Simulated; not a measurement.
Ge16H2Se: geometry relaxation (part 6 of 6)

Continued. System: Ge16H2Se (slab, 19 atoms in the cell). Method: DFT PBE+D3(BJ), scalar-relativistic, plane waves, PAW, no spin polarisation; cutoff 420 eV, 3×4×1 k-mesh, Gaussian smearing of 0.1 eV. The structure derives from an entry of the Crystallography Open Database. The input holds or restrains some coordinates. It belongs to a series of runs on one base structure; here: 1 H2Se a cell, upright, over a top Ge site.

Geometry of the input (Å; fractional positions):
```
8.0601  0.0000  0.0000
0.0000  5.6994  0.0000
0.0000  0.0000  26.2293
Ge 0.2500  0.0000  0.3050
Ge 0.7500  0.0000  0.3050
Ge 0.5000  0.2500  0.3050
Ge 0.0000  0.2500  0.3050
Ge 0.5000  0.5000  0.3818
Ge 0.0000  0.5000  0.3818
Ge 0.7500  0.7500  0.3818
Ge 0.2500  0.7500  0.3818
Ge 0.7500  -0.0021  0.4613
Ge 0.2500  -0.0021  0.4613
Ge 0.0000  0.2521  0.4613
Ge 0.5000  0.2521  0.4613
Ge 0.0000  0.4985  0.5387
Ge 0.5000  0.4985  0.5387
Ge 0.2500  0.7515  0.5387
Ge 0.7500  0.7515  0.5387
Se 0.1339  0.5091  0.6669
H  0.0000  0.4985  0.7085
H  0.0000  0.4985  0.6252
```

Trajectory as extended XYZ, continued
```
19
Lattice="8.0601 0.0000 0.0000 0.0000 5.6994 0.0000 0.0000 0.0000 26.2293" Properties=species:S:1:pos:R:3:forces:R:3 step=36 energy=-74219.23781
Ge    2.0150    0.0000    8.0000   -0.0088   0.1353  -0.2115
Ge    6.0451    0.0000    8.0000   -0.0125   0.2115  -0.1409
Ge    4.0301    1.4248    8.0000   -0.0243  -0.1288   0.0513
Ge    0.0000    1.4248    8.0000    0.0482  -0.2873  -0.0073
Ge    4.0301    2.8497   10.0150    0.0340  -0.2147   0.0151
Ge    0.0000    2.8497   10.0150   -0.0691  -0.2181   0.0632
Ge    6.0451    4.2745   10.0150   -0.0543   0.3015   0.1204
Ge    2.0150    4.2745   10.0150    0.0763   0.2092   0.1248
Ge    5.9913   -0.0093   12.0696    0.0083  -0.0086  -0.0243
Ge    2.0400    0.0568   12.0269   -0.0134  -0.0092   0.0010
Ge   -0.0277    1.4117   12.0440    0.0188  -0.0074   0.0008
Ge    4.0182    1.5334   12.1509   -0.0013  -0.0153  -0.0105
Ge    0.0497    2.9569   14.0100   -0.0280   0.0005  -0.0248
Ge    4.0668    2.5771   14.4520    0.0083   0.0021   0.0149
Ge    2.2088    4.1303   13.8500   -0.0140   0.0376   0.0052
Ge    5.9513    4.1860   14.0594    0.0010  -0.0227  -0.0106
Se    0.3246    1.5281   15.9420   -0.1938  -0.0022   0.0189
H    -1.1559    1.3903   16.1079    0.2370  -0.0163  -0.0382
H    -1.9650   -0.5649   15.2831   -0.0123   0.0328   0.0526
19
Lattice="8.0601 0.0000 0.0000 0.0000 5.6994 0.0000 0.0000 0.0000 26.2293" Properties=species:S:1:pos:R:3:forces:R:3 step=37 energy=-74219.24538
Ge    2.0150    0.0000    8.0000   -0.0121   0.1332  -0.2184
Ge    6.0451    0.0000    8.0000   -0.0140   0.2087  -0.1470
Ge    4.0301    1.4248    8.0000   -0.0272  -0.1361   0.0643
Ge    0.0000    1.4248    8.0000    0.0526  -0.2788  -0.0059
Ge    4.0301    2.8497   10.0150    0.0330  -0.2072   0.0127
Ge    0.0000    2.8497   10.0150   -0.0758  -0.2173   0.0509
Ge    6.0451    4.2745   10.0150   -0.0500   0.2955   0.1277
Ge    2.0150    4.2745   10.0150    0.0653   0.1990   0.1192
Ge    5.9885   -0.0144   12.0729    0.0041   0.0005  -0.0110
Ge    2.0295    0.0555   12.0254    0.0016  -0.0044   0.0093
Ge   -0.0331    1.4141   12.0446    0.0016   0.0017  -0.0043
Ge    4.0126    1.5234   12.1438    0.0029   0.0004   0.0004
Ge    0.0431    2.9615   14.0091   -0.0399  -0.0024  -0.0023
Ge    4.0505    2.5765   14.4389    0.0062   0.0049   0.0189
Ge    2.1956    4.1484   13.8645   -0.0103   0.0275   0.0005
Ge    5.9390    4.1832   14.0697   -0.0017  -0.0063  -0.0036
Se    0.3389    1.5190   15.9281   -0.0713  -0.0139   0.0201
H    -1.1275    1.2825   16.0565    0.1366  -0.0065  -0.0359
H    -2.0043   -0.5675   15.3017   -0.0010   0.0012   0.0044
19
Lattice="8.0601 0.0000 0.0000 0.0000 5.6994 0.0000 0.0000 0.0000 26.2293" Properties=species:S:1:pos:R:3:forces:R:3 step=39 energy=-74219.26590
Ge    2.0150    0.0000    8.0000   -0.0170   0.1332  -0.2225
Ge    6.0451    0.0000    8.0000   -0.0182   0.2108  -0.1508
Ge    4.0301    1.4248    8.0000   -0.0269  -0.1474   0.0709
Ge    0.0000    1.4248    8.0000    0.0627  -0.2574  -0.0177
Ge    4.0301    2.8497   10.0150    0.0410  -0.2019   0.0306
Ge    0.0000    2.8497   10.0150   -0.0942  -0.1855   0.0169
Ge    6.0451    4.2745   10.0150   -0.0456   0.2968   0.1415
Ge    2.0150    4.2745   10.0150    0.0681   0.1991   0.1318
Ge    5.9920   -0.0165   12.0778    0.0066   0.0007   0.0019
Ge    2.0349    0.0668   12.0171   -0.0019  -0.0001  -0.0093
Ge   -0.0291    1.4146   12.0359   -0.0067  -0.0003   0.0082
Ge    4.0179    1.5314   12.1533   -0.0036   0.0021   0.0025
Ge    0.0462    2.9525   14.0013    0.0438   0.0054   0.0014
Ge    4.0189    2.6098   14.4396   -0.0106  -0.0045   0.0040
Ge    2.1633    4.2155   13.8968   -0.0077  -0.0217   0.0035
Ge    5.9375    4.1713   14.0822   -0.0089   0.0064   0.0150
Se    0.5148    1.4792   15.8721   -0.1465  -0.0574   0.0087
H    -0.8976    0.9956   15.9542    0.1659   0.0111  -0.0351
H    -1.9973   -0.5772   15.3170   -0.0002   0.0106  -0.0015
19
Lattice="8.0601 0.0000 0.0000 0.0000 5.6994 0.0000 0.0000 0.0000 26.2293" Properties=species:S:1:pos:R:3:forces:R:3 step=40 energy=-74219.27520
Ge    2.0150    0.0000    8.0000   -0.0183   0.1334  -0.2261
Ge    6.0451    0.0000    8.0000   -0.0197   0.2067  -0.1527
Ge    4.0301    1.4248    8.0000   -0.0260  -0.1529   0.0756
Ge    0.0000    1.4248    8.0000    0.0646  -0.2469  -0.0211
Ge    4.0301    2.8497   10.0150    0.0431  -0.2035   0.0365
Ge    0.0000    2.8497   10.0150   -0.0991  -0.1850   0.0128
Ge    6.0451    4.2745   10.0150   -0.0417   0.3023   0.1569
Ge    2.0150    4.2745   10.0150    0.0672   0.1931   0.1339
Ge    5.9942   -0.0218   12.0847    0.0065  -0.0037  -0.0023
Ge    2.0340    0.0665   12.0153   -0.0035  -0.0064  -0.0087
Ge   -0.0291    1.4142   12.0351   -0.0061   0.0029  -0.0006
Ge    4.0185    1.5283   12.1537    0.0017  -0.0004  -0.0016
Ge    0.0577    2.9438   14.0041    0.0029  -0.0073   0.0059
Ge    4.0126    2.6093   14.4376   -0.0045   0.0082   0.0174
Ge    2.1601    4.2272   13.9053    0.0101  -0.0053   0.0077
Ge    5.9414    4.1615   14.0933   -0.0075  -0.0145  -0.0157
Se    0.5670    1.4347   15.8417   -0.1688  -0.0850   0.0075
H    -0.8092    0.8406   15.8676    0.1919   0.0508  -0.0371
H    -2.0012   -0.5796   15.3250    0.0073   0.0139   0.0112
19
Lattice="8.0601 0.0000 0.0000 0.0000 5.6994 0.0000 0.0000 0.0000 26.2293" Properties=species:S:1:pos:R:3:forces:R:3 step=41 energy=-74219.28317
Ge    2.0150    0.0000    8.0000   -0.0187   0.1346  -0.2289
Ge    6.0451    0.0000    8.0000   -0.0204   0.2046  -0.1539
Ge    4.0301    1.4248    8.0000   -0.0232  -0.1565   0.0771
Ge    0.0000    1.4248    8.0000    0.0650  -0.2417  -0.0239
Ge    4.0301    2.8497   10.0150    0.0447  -0.2137   0.0522
Ge    0.0000    2.8497   10.0150   -0.1015  -0.1809   0.0011
Ge    6.0451    4.2745   10.0150   -0.0390   0.3032   0.1614
Ge    2.0150    4.2745   10.0150    0.0728   0.1877   0.1357
Ge    5.9993   -0.0266   12.0891    0.0007   0.0026  -0.0023
Ge    2.0381    0.0644   12.0142   -0.0006  -0.0056  -0.0170
Ge   -0.0252    1.4107   12.0304    0.0006   0.0083  -0.0039
Ge    4.0225    1.5280   12.1585   -0.0022   0.0008  -0.0027
Ge    0.0723    2.9324   14.0015   -0.0079  -0.0213  -0.0020
Ge    4.0122    2.6113   14.4457    0.0049  -0.0024   0.0106
Ge    2.1638    4.2381   13.9152   -0.0046   0.0010   0.0115
Ge    5.9509    4.1493   14.0975   -0.0083  -0.0260  -0.0209
Se    0.6118    1.3738   15.7964   -0.0954  -0.0636   0.0209
H    -0.7259    0.7000   15.7672    0.1256   0.0525  -0.0332
H    -1.9867   -0.5882   15.3281    0.0072   0.0167   0.0178
19
Lattice="8.0601 0.0000 0.0000 0.0000 5.6994 0.0000 0.0000 0.0000 26.2293" Properties=species:S:1:pos:R:3:forces:R:3 step=42 energy=-74219.28167 accepted=F
Ge    2.0150    0.0000    8.0000   -0.0205   0.1371  -0.2238
Ge    6.0451    0.0000    8.0000   -0.0217   0.2008  -0.1477
Ge    4.0301    1.4248    8.0000   -0.0205  -0.1661   0.0736
Ge    0.0000    1.4248    8.0000    0.0648  -0.2338  -0.0376
Ge    4.0301    2.8497   10.0150    0.0452  -0.2278   0.0631
Ge    0.0000    2.8497   10.0150   -0.1040  -0.1752  -0.0031
Ge    6.0451    4.2745   10.0150   -0.0395   0.3052   0.1709
Ge    2.0150    4.2745   10.0150    0.0757   0.1609   0.1244
Ge    6.0003   -0.0356   12.0978    0.0019  -0.0135  -0.0218
Ge    2.0363    0.0503   12.0167    0.0117  -0.0018   0.0091
Ge   -0.0228    1.4011   12.0211    0.0032  -0.0199   0.0175
Ge    4.0182    1.5190   12.1570    0.0007  -0.0053   0.0086
Ge    0.0829    2.8955   14.0067    0.0459   0.0632   0.0024
Ge    4.0070    2.5956   14.4497    0.0051   0.0200   0.0028
Ge    2.1560    4.2304   13.9285    0.0134   0.0313  -0.0297
Ge    5.9569    4.1199   14.1000    0.0004   0.0001   0.0072
Se    0.6761    1.3345   15.7913   -0.2869  -0.1252  -0.1104
H    -0.6300    0.6062   15.6258    0.2065   0.0488   0.0901
H    -1.9801   -0.6078   15.3277    0.0187   0.0012   0.0041
19
Lattice="8.0601 0.0000 0.0000 0.0000 5.6994 0.0000 0.0000 0.0000 26.2293" Properties=species:S:1:pos:R:3:forces:R:3 step=43 energy=-74219.28643
Ge    2.0150    0.0000    8.0000   -0.0188   0.1358  -0.2285
Ge    6.0451    0.0000    8.0000   -0.0208   0.2042  -0.1524
Ge    4.0301    1.4248    8.0000   -0.0216  -0.1584   0.0754
Ge    0.0000    1.4248    8.0000    0.0651  -0.2390  -0.0282
Ge    4.0301    2.8497   10.0150    0.0456  -0.2201   0.0589
Ge    0.0000    2.8497   10.0150   -0.1023  -0.1757  -0.0030
Ge    6.0451    4.2745   10.0150   -0.0387   0.3031   0.1615
Ge    2.0150    4.2745   10.0150    0.0768   0.1744   0.1243
Ge    6.0012   -0.0287   12.0906    0.0016   0.0004   0.0021
Ge    2.0413    0.0611   12.0117   -0.0045  -0.0012  -0.0029
Ge   -0.0217    1.4068   12.0260    0.0005   0.0006  -0.0021
Ge    4.0232    1.5283   12.1611    0.0023   0.0007   0.0023
Ge    0.0809    2.9193   14.0008   -0.0099  -0.0082  -0.0022
Ge    4.0125    2.6118   14.4515    0.0010  -0.0022   0.0008
Ge    2.1631    4.2427   13.9210   -0.0003  -0.0025   0.0121
Ge    5.9580    4.1391   14.0974   -0.0032  -0.0126  -0.0100
Se    0.6296    1.3456   15.7844   -0.0068  -0.0174   0.0072
H    -0.6829    0.6366   15.7105    0.0328   0.0144  -0.0217
H    -1.9714   -0.5946   15.3272    0.0013   0.0037   0.0064
19
Lattice="8.0601 0.0000 0.0000 0.0000 5.6994 0.0000 0.0000 0.0000 26.2293" Properties=species:S:1:pos:R:3:forces:R:3 step=44 energy=-74219.28774
Ge    2.0150    0.0000    8.0000   -0.0194   0.1373  -0.2281
Ge    6.0451    0.0000    8.0000   -0.0211   0.2048  -0.1522
Ge    4.0301    1.4248    8.0000   -0.0196  -0.1618   0.0747
Ge    0.0000    1.4248    8.0000    0.0647  -0.2392  -0.0301
Ge    4.0301    2.8497   10.0150    0.0457  -0.2292   0.0721
Ge    0.0000    2.8497   10.0150   -0.1036  -0.1769  -0.0120
Ge    6.0451    4.2745   10.0150   -0.0378   0.2994   0.1601
Ge    2.0150    4.2745   10.0150    0.0804   0.1684   0.1261
Ge    6.0039   -0.0334   12.0935   -0.0059   0.0058  -0.0019
Ge    2.0432    0.0552   12.0140    0.0122  -0.0001  -0.0063
Ge   -0.0186    1.4010   12.0210    0.0038   0.0062  -0.0062
Ge    4.0245    1.5252   12.1629   -0.0091  -0.0001  -0.0059
Ge    0.0868    2.9135   13.9926    0.0170  -0.0048  -0.0034
Ge    4.0089    2.6066   14.4558    0.0105  -0.0076  -0.0014
Ge    2.1637    4.2487   13.9347   -0.0175   0.0192  -0.0170
Ge    5.9584    4.1255   14.0964    0.0052   0.0089   0.0173
Se    0.6681    1.3183   15.7513   -0.0060  -0.0142   0.0174
H    -0.6286    0.5875   15.6461   -0.0017  -0.0120   0.0020
H    -1.9644   -0.6062   15.3265    0.0021  -0.0041  -0.0053
19
Lattice="8.0601 0.0000 0.0000 0.0000 5.6994 0.0000 0.0000 0.0000 26.2293" Properties=species:S:1:pos:R:3:forces:R:3 step=45 energy=-74219.28812
Ge    2.0150    0.0000    8.0000   -0.0183   0.1371  -0.2282
Ge    6.0451    0.0000    8.0000   -0.0212   0.1993  -0.1519
Ge    4.0301    1.4248    8.0000   -0.0190  -0.1637   0.0754
Ge    0.0000    1.4248    8.0000    0.0651  -0.2310  -0.0360
Ge    4.0301    2.8497   10.0150    0.0481  -0.2296   0.0630
Ge    0.0000    2.8497   10.0150   -0.1041  -0.1693  -0.0136
Ge    6.0451    4.2745   10.0150   -0.0359   0.3039   0.1699
Ge    2.0150    4.2745   10.0150    0.0848   0.1558   0.1159
Ge    6.0070   -0.0360   12.0975    0.0097  -0.0064  -0.0044
Ge    2.0486    0.0544   12.0104   -0.0094  -0.0056  -0.0090
Ge   -0.0138    1.3973   12.0164   -0.0044   0.0035   0.0041
Ge    4.0273    1.5249   12.1621    0.0069   0.0018   0.0094
Ge    0.1004    2.8947   13.9974   -0.0010   0.0030  -0.0056
Ge    4.0136    2.6088   14.4537   -0.0042   0.0124   0.0034
Ge    2.1622    4.2550   13.9363    0.0108  -0.0099   0.0145
Ge    5.9734    4.1168   14.1021   -0.0064  -0.0031   0.0020
Se    0.6869    1.2801   15.7458    0.0066   0.0076  -0.0085
H    -0.5962    0.5277   15.6149   -0.0052   0.0031   0.0041
H    -1.9461   -0.6138   15.3319   -0.0029  -0.0092  -0.0044
```

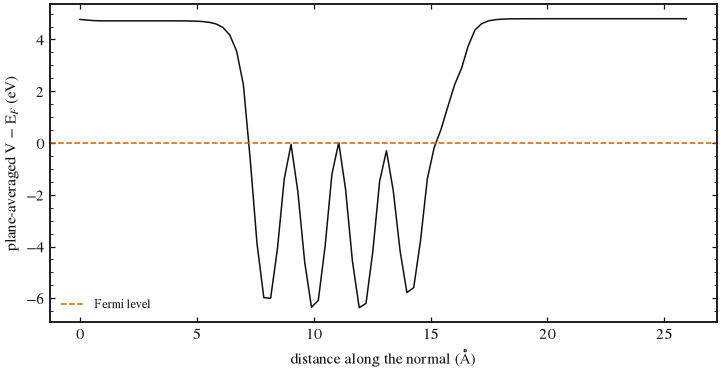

*Plane average of the electrostatic potential energy of an electron across the cell, from the Fermi level.*

The vacuum level lies 4.80 eV above the Fermi level on the upper side and 4.72 eV on the lower.

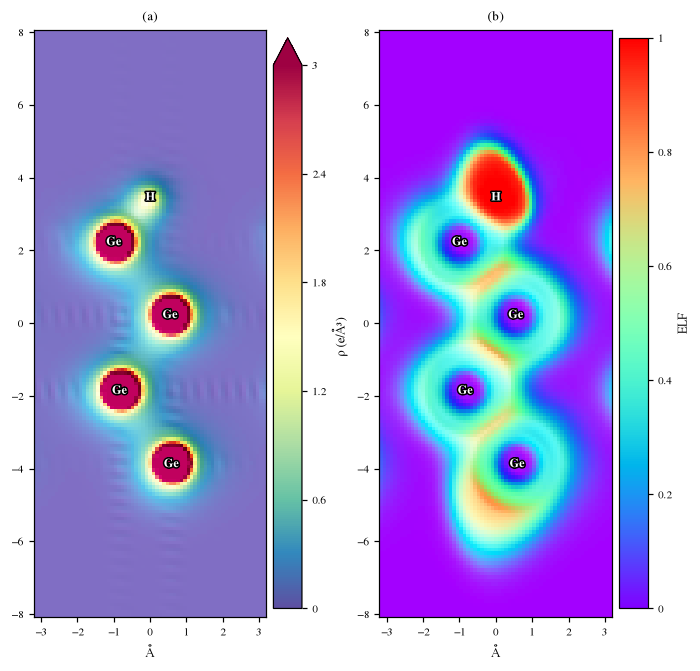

*(a) valence charge density (pseudo); (b) electron localisation function on the (100) plane of the calculation cell, a cut from vacuum to vacuum.*

Ge–H (1.57 Å): ρ at the midpoint is about 0.99 e/Å³, with its minimum of 0.84 e/Å³ about 0.9 Å from Ge; the ELF climbs to about 1 towards the hydrogen, as it does in any bond to H. Ge–Ge (2.47 Å): ρ is about 0.46 e/Å³ halfway; the ELF peaks at about 0.70 between the atoms. Ge–Ge (2.47 Å): the density is about 0.46 e/Å³ at the midpoint; the ELF peaks at about 0.70 between the atoms. Ge–Ge (2.50 Å): the density is about 0.45 e/Å³ at the midpoint; the ELF peaks at about 0.75 between the atoms, which marks a shared electron pair. The density dies away to nearly zero in the vacuum. The fields are those of the smooth PAW valence density.

The PBE+D3(BJ) relaxation behind this (19 atoms in its input) took 40 min of wall time on 4 threads of Arm Neoverse V2, with a peak memory of 3.8 GiB. Command: `dft run input.yaml --threads 4 --pin off --max-ram 10240MiB --backend cpu --events-out ev --progress --plain --runs-dir out`. The host was shared with other jobs. The program was a development build.
